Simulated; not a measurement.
# Calculations on YPd₃

**1. Vibrations**

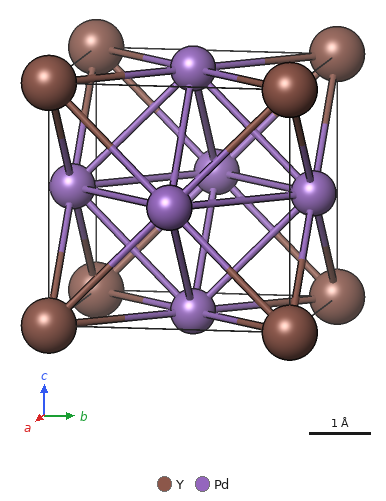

Normal modes of crystalline YPd₃ relaxed at 2 GPa, space group Pm-3m (No. 221), at the zone centre. Style: ball-and-stick. Shown: the cell of the calculation, slightly off an axis.

These are results of DFT PBEsol, scalar-relativistic, plane waves, PAW, not measurements. (plane-wave cutoff 420 eV; k-point mesh 10 × 10 × 10; occupations fermi dirac; smearing width 0.15 eV; target pressure 2 GPa; no spin polarisation)

The frequencies depend somewhat on the k-mesh and the smearing.

**Which optical modes does it have, at what frequencies, and is it stable there?**

The calculation's cell holds 4 atoms, so there are 9 optical modes, in 3 levels. The optical modes span 2T₁u + T₂u. No level is unstable.

```
level  symmetry  frequency (cm⁻¹)         activity
    1       T₁u               133  infrared-active
    2       T₂u               143           silent
    3       T₁u               198  infrared-active
```

The crystal is a metal, so free carriers screen the infrared response.

The modes drawn as arrows (one member of each degenerate set):

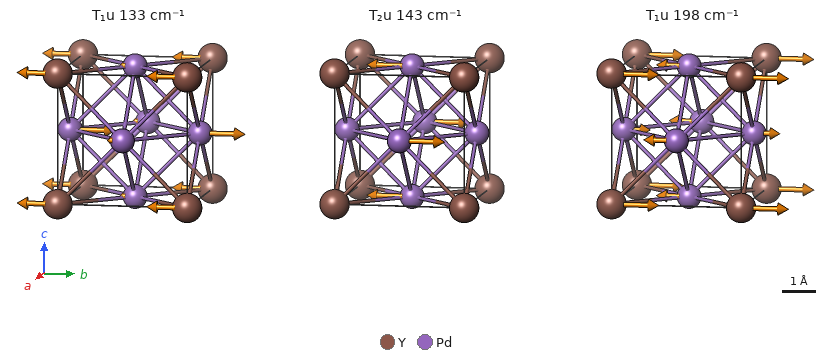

**2. Vibrations**

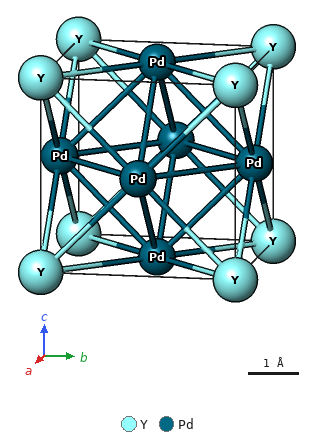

Normal modes of crystalline YPd$_{3}$ at 0.98 times its rest volume, space group Pm-3m (No. 221), at the zone centre. A ball-and-stick model of the cell of the calculation, seen slightly off an axis.

These are results of DFT PBEsol, scalar-relativistic, plane waves, PAW, not measurements. (plane-wave cutoff 420 eV; k-point mesh 10 × 10 × 10; occupations fermi dirac; smearing width 0.15 eV; no spin polarisation)

The frequencies depend somewhat on the k-mesh and the smearing.

Which optical modes does it have, at what frequencies, and is it stable there?

The calculation's cell holds 4 atoms, so there are 9 optical modes, in 3 levels. The optical modes span 2T₁u + T₂u. No level is unstable.

```json
{"level": "1", "symmetry": "T₁u", "frequency (cm⁻¹)": "135", "activity": "infrared-active"}
{"level": "2", "symmetry": "T₂u", "frequency (cm⁻¹)": "145", "activity": "silent"}
{"level": "3", "symmetry": "T₁u", "frequency (cm⁻¹)": "201", "activity": "infrared-active"}
```

The crystal is a metal, so free carriers screen the infrared response.

The displacement patterns (one member of each degenerate set):

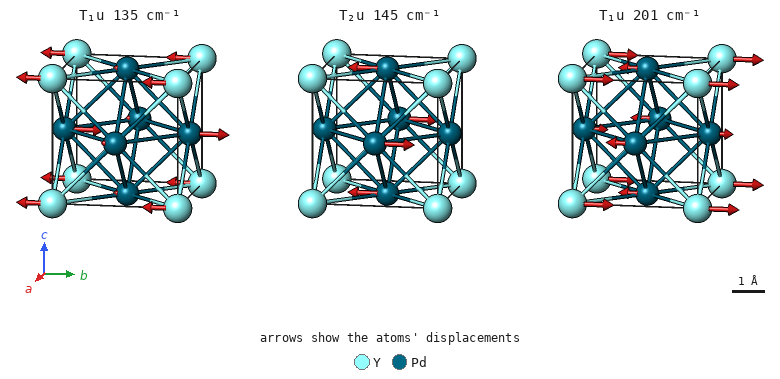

**3. One mode**

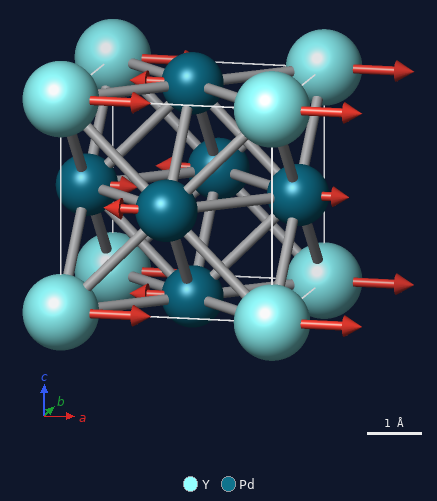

One vibrational mode of solid YPd3 at the zone centre. The red arrows give the relative displacements of the atoms. Style: ball-and-stick. Shown: the cell of the calculation, slightly off an axis.

Theory: DFT PBEsol, scalar-relativistic, plane waves, PAW. Set-up: plane-wave cutoff 420 eV; k-point mesh 10 × 10 × 10; occupations fermi dirac; smearing width 0.15 eV; no spin polarisation.

The frequencies depend somewhat on the k-mesh and the smearing.

Q: What mode is this, and where does it lie in the spectrum?

A: This is the T₁u mode (triply degenerate; one member of the set is drawn) at 192 cm⁻¹, the highest optical level, infrared-active by symmetry. All motion is along a; the kinetic energy is shared as Pd 55 %, Y 45 %. The crystal is a metal, so free carriers screen the infrared response.

**4. Softest mode**

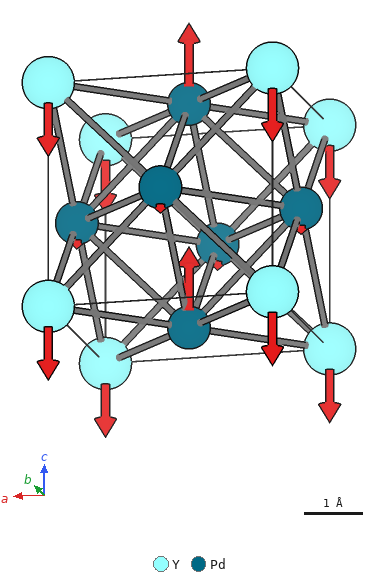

The lowest optical mode of crystalline YPd3 relaxed at 6 GPa, space group Pm-3m (No. 221), at the zone centre. Displacements are drawn as red arrows; their common scale and sign are arbitrary. Style: ball-and-stick. Shown: the cell of the calculation, from a free direction.

Computed with DFT PBEsol, scalar-relativistic, plane waves, PAW. Set-up: plane-wave cutoff 420 eV; k-point mesh 10 × 10 × 10; occupations fermi dirac; smearing width 0.15 eV; target pressure 6 GPa; no spin polarisation.

The frequencies depend somewhat on the k-mesh and the smearing.

> Is this crystal at a minimum with respect to the drawn distortion?

Yes: this softest mode has a real frequency, and so have all others here. That speaks for this wave vector alone: the rest of the zone wasn't checked in this run. This is the T₁u mode (triply degenerate; one member of the set is drawn) at 141 cm⁻¹, the lowest optical level, infrared-active by symmetry. All motion is along c; the kinetic energy is shared as Pd 64 %, Y 36 %. The crystal is a metal, so free carriers screen the infrared response.

**5. Softest mode**

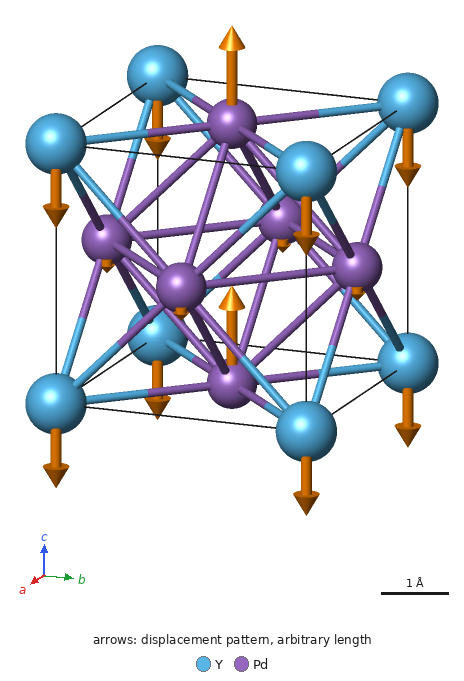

The lowest optical mode of a crystal of YPd₃ at 1.02 times its rest volume, space group Pm-3m (No. 221), at the zone centre. The orange arrows are the displacements of the atoms (eigenvector over the root of the mass), of arbitrary overall length and sign. The picture is a ball-and-stick view of the cell of the calculation, seen slightly off an axis.

The calculation used DFT PBEsol, scalar-relativistic, plane waves, PAW. Settings: plane-wave cutoff 420 eV; k-point mesh 10 × 10 × 10; occupations fermi dirac; smearing width 0.15 eV; no spin polarisation.

The frequencies depend somewhat on the k-mesh and the smearing.

### Is the structure stable against all modes at this point?

Yes: this softest mode has a real frequency, and so have all others here. That speaks for this wave vector alone: the rest of the zone wasn't checked in this run. This is the T₁u mode (triply degenerate; one member of the set is drawn) at 122 cm⁻¹, the lowest optical level, infrared-active by symmetry. All motion is along c; the kinetic energy is shared as Pd 68 %, Y 32 %. The crystal is a metal, so free carriers screen the infrared response.

Run times: 5 timed runs behind this (PBEsol phonon) needed 4.1 to 4.3 min of wall time each (median 4.3 min), on one thread of Arm Neoverse V1. Launch command: `dft run input.yaml --threads 1 --pin off --max-ram 3072MiB --backend cpu --events-out ev --progress --plain --runs-dir out`. The hosts were shared, and the program was a development build.
